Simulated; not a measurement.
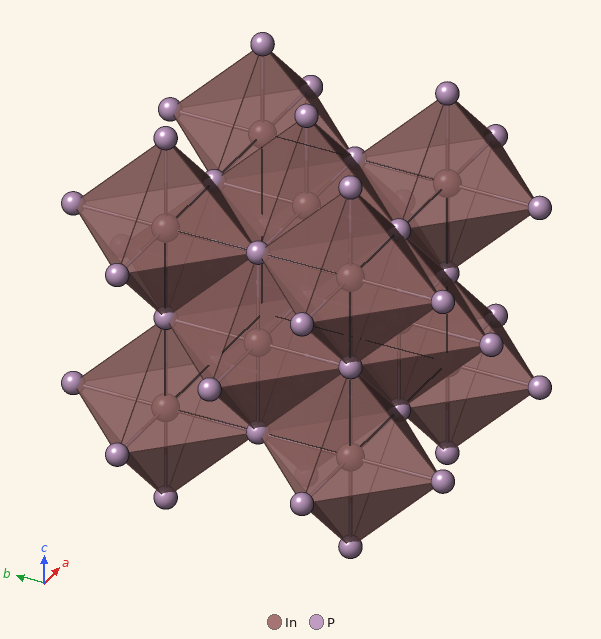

View from a general direction, drawn as a polyhedral model. Lines trace the edges of the conventional unit cell. Some neighbours outside the box are added. Cell: a = 5.496 Å, b = 5.496 Å, c = 5.496 Å, α = 90.00°, β = 90.00°, γ = 90.00°.

Notes on the structure:

Its composition is InP. Symmetry: Fm-3m (No. 225), face-centred cubic lattice. Among the common structure types it is rock salt (NaCl type). It has 8 atoms to the cell (4 In, 4 P). The polyhedra are InP6 octahedra; they share corners and edges. Each In atom has six P in an octahedral arrangement at about 2.7 Å around it. The neighbours of P are six In in an octahedral arrangement at about 2.7 Å. The bonds build a three-dimensional framework.

The structure was taken from a structure as deposited in the Crystallography Open Database. Earlier steps of the study may have refined or changed the cell and positions. The program was used for an electronic-structure calculation on it.

Timing: a run of the r2SCAN single point behind this (2 atoms in its input) took 2.5 s (wall time) on 4 threads of Intel Xeon 6975P-C (Granite Rapids), with a peak memory of 0.62 GiB. The host was shared, so the time is rough. The program was a development build.
